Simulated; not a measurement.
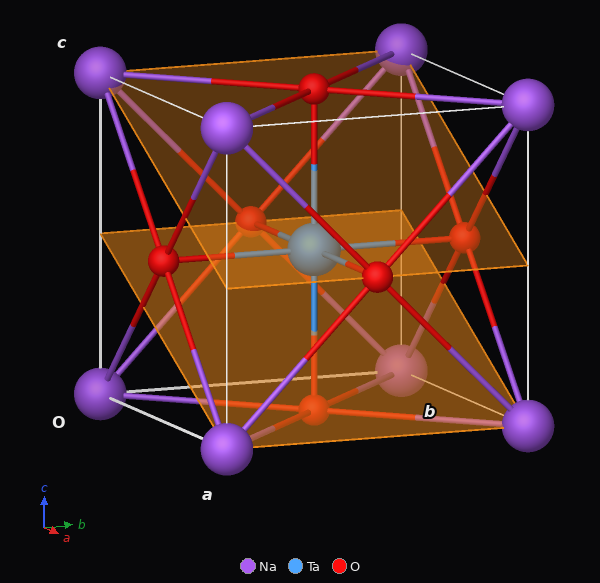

For NaTaO₃, a calculation's input that goes back to an entry of the Crystallography Open Database (an earlier step may have relaxed or displaced it): every member of one family of equally spaced planes, hx + ky + lz = a whole number, that cuts the unit cell is shaded (one member passes through the origin O, touching the cell only at an edge or corner). All values are computed from the atomic coordinates in the standard setting (tolerance 0.002 Å).

a = 3.931 Å, b = 3.931 Å, c = 3.931 Å, α = 90.00°, β = 90.00°, γ = 90.00°.

Q: What are the Miller indices?

A: (1 0 2); the opposite sign names the same planes. The member next to the origin meets the axes a at 1, b never, c at 1/2.

Q: What is the spacing?

A: d = 1.758 Å.

Q: Which atoms of the cell lie in these planes (within 0.03 Å)?

A: The Na atom, 1 of the 3 O.

Q: The space group is Pm-3m, No. 221. How many reflections hkl are equivalent to this one (itself included), and does it occur?

A: 24 reflections are equivalent in the Laue class m-3m. The space group allows the reflection.

Timing: the LDA single point behind this (5 atoms in its input) took 2.9 s (wall time) on one thread (processor not recorded). Command: `dft run input.yaml --threads 1 --pin off --max-ram 1228MiB --backend cpu --events-out ev --progress --plain --runs-dir out`. The program was a development build.
